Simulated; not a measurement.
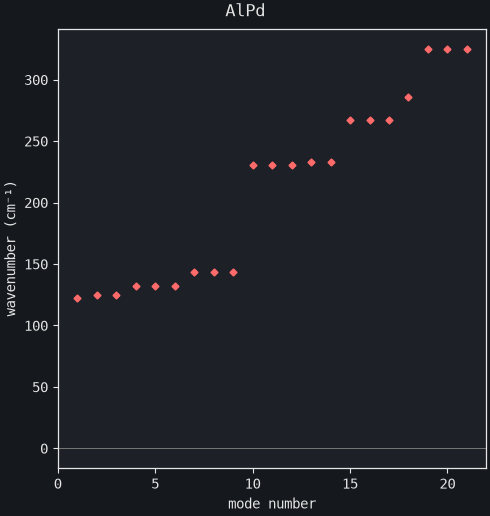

Plotted: zone-centre optical phonon frequencies (the three acoustic modes are left out) for AlPd, space group P2_13 (No. 198).

Structure:
```cif
data_structure
_symmetry_space_group_name_H-M 'P 1'
_symmetry_Int_Tables_number 1
_cell_length_a 4.9063
_cell_length_b 4.9063
_cell_length_c 4.9063
_cell_angle_alpha 90.000
_cell_angle_beta 90.000
_cell_angle_gamma 90.000
_cell_volume 118.10
loop_
_atom_site_label
_atom_site_type_symbol
_atom_site_fract_x
_atom_site_fract_y
_atom_site_fract_z
_atom_site_occupancy
Al1 Al 0.84436 0.84436 0.84436 1
Al2 Al 0.65564 0.15564 0.34436 1
Al3 Al 0.34436 0.65564 0.15564 1
Al4 Al 0.15564 0.34436 0.65564 1
Pd1 Pd 0.14761 0.14761 0.14761 1
Pd2 Pd 0.35239 0.85239 0.64761 1
Pd3 Pd 0.64761 0.35239 0.85239 1
Pd4 Pd 0.85239 0.64761 0.35239 1
```

How it was computed, with an electronic-structure code: harmonic phonon frequencies at the zone centre with atoms at rest in the given cell, without the long-range term of polar modes, the three translations left out, imaginary frequencies are negative; plane waves with PAW datasets, Γ-centred k mesh. Level: PBE, no spin polarisation.

wave cutoff 420 eV; k mesh 8×8×8; occupations Fermi–Dirac; smearing width 0.15 eV; pressure 0 GPa; phonon method linear response.

### Are there unstable modes?

No frequency is imaginary, so the structure is stable to these displacements (zone-boundary modes weren't tested here).

### What is the highest frequency?

The highest mode lies at 325.4 cm⁻¹.

### List the optical modes with their degeneracies.

122.1, 125.1 (×2), 132.2 (×3), 143.3 (×3), 230.3 (×3), 232.8 (×2), 267.1 (×3), 286.3, 325.4 (×3) cm⁻¹.

Keep in mind: metal sensitive to the k mesh.

Cost: the PBE phonon run behind this took 8.4 min on one thread of Intel Xeon 6975P-C (Granite Rapids), with a peak memory of 1.9 GiB. The command was `dft run input.yaml --threads 1 --pin off --max-ram 2560MiB --backend cpu --events-out ev --progress --plain --runs-dir out`. The host was shared, and the program was a development build.
